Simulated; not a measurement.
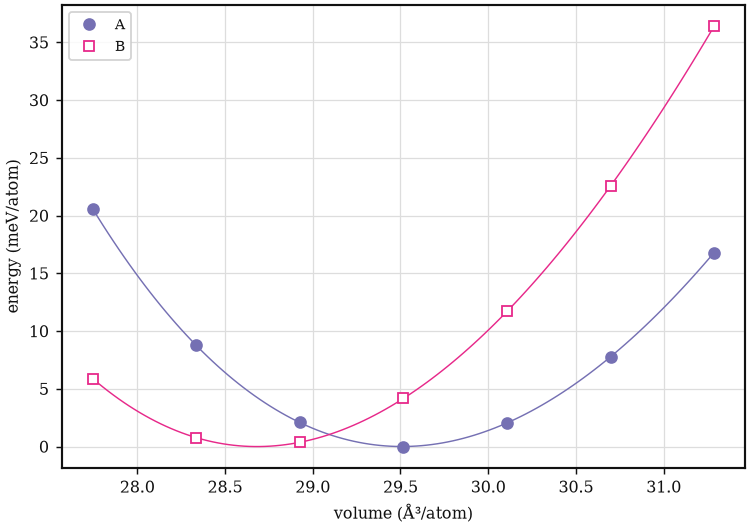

The figure compares two calculations of the energy against volume, each curve from its own zero. The first is for SiTe₂, space group P-3m1 (No. 164).

The cell holds 3 atoms.

Computed with an electronic-structure code: plane-wave DFT, no spin polarisation; energies at scaled volumes of the given cell, shape and fractions fixed, counted from the fit's minimum, third-order Birch-Murnaghan fit. Level: r2SCAN.

```
       setting        value
        k mesh        8×8×4
   occupations  Fermi–Dirac
smearing width      0.05 eV
    potentials   built-in PAW
   wave cutoff       500 eV
density cutoff      2000 eV
```

In the second, the level changes from r2SCAN to PBEsol. The second calculation uses wave cutoff 420.0 eV.

Question: Which of A and B is the second calculation, and what did the change do?

Answer: B. The equilibrium volume falls from 29.51 to 28.68 Å³/atom (−2.8 %) and the bulk modulus rises from 55.9 to 58.0 GPa (+3.8 %).

For both, limits of the calculation: the atomic fractions, and in a volume scan the shape, are frozen while scaling, which makes layered, chain and framework solids too stiff.

V0 and the bulk modulus come from third-order Birch–Murnaghan fits.

Timing: 16 timed runs behind this (inputs of 3 atoms) took 2.4 to 31 s of wall time each (median 3.6 s), on 1 to 2 threads of AMD EPYC 7R43 (Zen 3) or Intel Xeon at 2.3 GHz. Of these: PBEsol single point (7 runs), 2.4 to 3.4 s each on one thread; r2SCAN equation of state, 31 s on 2 threads. This isn't a like-for-like benchmark. The hosts were shared, and the program was a development build.
